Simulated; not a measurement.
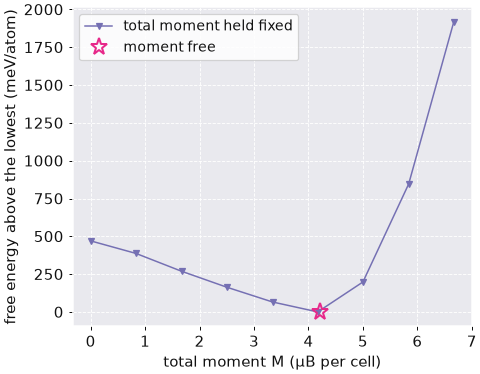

Fixed-spin-moment scan.
The run: FeRh (Pm-3m, 2 atoms in the cell), by DFT, PBEsol, PAW, plane waves, scalar-relativistic; cutoff 420 eV, 10×10×10 k-mesh, Fermi–Dirac smearing of 0.1 eV, collinear spins.

**Which total moment is preferred in this cell?**

Among the held moments the energy is lowest at M = 4.2 μB. The best free run ends at M = 4.2 μB, at or below every held value. Antiparallel orders weren't tried, and these are the states found from these starts; lower ones may exist.

**How far does the point at M = 0 lie above the minimum?**

About 470 meV/atom. That run is non-magnetic, so this is the energy of forming the moments, not the difference to an antiparallel order, which the scan doesn't reach.

Timing: 11 timed runs behind this (inputs of 2 atoms) took 6.3 to 16 s of wall time each (median 9.8 s), on 2 threads (processor not recorded). The program was a development build.
